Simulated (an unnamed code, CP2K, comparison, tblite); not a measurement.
System: CsAuBr₃ (tetragonal distorted perovskite), space group I4/mmm (No. 139).

How it was computed, with the unnamed code: density functional and related methods for the ideal system with static nuclei, beside a published experiment.

measurement temperature 298 K.

The measurement: single-crystal X-ray diffraction; self-flux grown crystal.

Settings: LDA: 420 eV, k mesh 6×6×6, own relaxed cell; PBE: 420 eV, k mesh 6×6×6, own relaxed cell; PBE+D3(BJ): 420 eV, k mesh 6×6×6, own relaxed cell; PBEsol: 420 eV, k mesh 6×6×6, own relaxed cell; r2SCAN: 500 eV, k mesh 6×6×6, own relaxed cell.

Describe the result: the lattice constant c (I4/mmm, standard setting) by several levels of theory beside the measured value. The cases: LDA; PBE; PBE+D3(BJ); PBEsol; r2SCAN.

The measured value is 11.3808 ± 0.0015 Å. Nearest: PBE+D3(BJ). From nearest to farthest: PBE+D3(BJ) 11.38 (under 0.05 % off); r2SCAN 11.48 (+0.9 %); PBEsol 11.26 (−1.0 %); PBE 11.80 (+3.7 %); LDA 10.94 (−3.9 %) (values in Å). The measurement lies within the span of the levels: LDA falls short and PBE overshoots, the usual pattern of over- and underbinding.

```
    source  lattice constant (Å)
       LDA                 10.94
       PBE                 11.80
PBE+D3(BJ)                 11.38
    PBEsol                 11.26
    r2SCAN                 11.48
  measured                 11.38
```

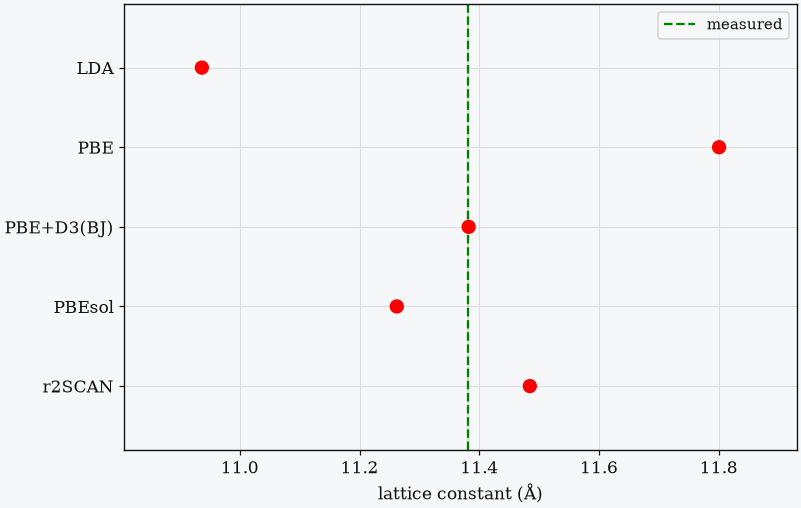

Keep in mind: about the measurement and the calculation: same quantity in the same I4/mmm setting; measured at 298 K, computed with static nuclei.

Notes kept with the whole set of runs made for this paper; some concern runs or levels that aren't shown here:
- Levels with a program named in square brackets are cheap methods (force fields, semi-empirical and tight-binding models, small bases), run as shipped; force fields were fitted by their makers to measured properties of such substances, so their agreement is no prediction.
- Cells, moduli and phonons were computed without spin-orbit coupling.
- The levels marked 'coarse k mesh' or 'cutoff lowered' are unconverged on purpose, to show what the saving costs.
- A check of the database entry that serves as start cell says: differs from other determinations; not checked by hand. It is no reference to that extent; relaxed levels don't depend on it.

Cost, on Arm Neoverse V1 or Arm Neoverse V2: PBE single point in the unnamed code (7 runs), 1.6 to 4.2 s each on 2 to 4 threads; PBE cell relaxation in the unnamed code (2 runs), 23 to 72 s each on 4 threads; PBEsol cell relaxation in the unnamed code, 73 s on 4 threads; LDA cell relaxation in the unnamed code, 77 s on 4 threads; r2SCAN cell relaxation in the unnamed code, 1.9 min on 4 threads. Each time covers all that its run computed. The hosts were shared with other jobs. The unnamed code was a development build.
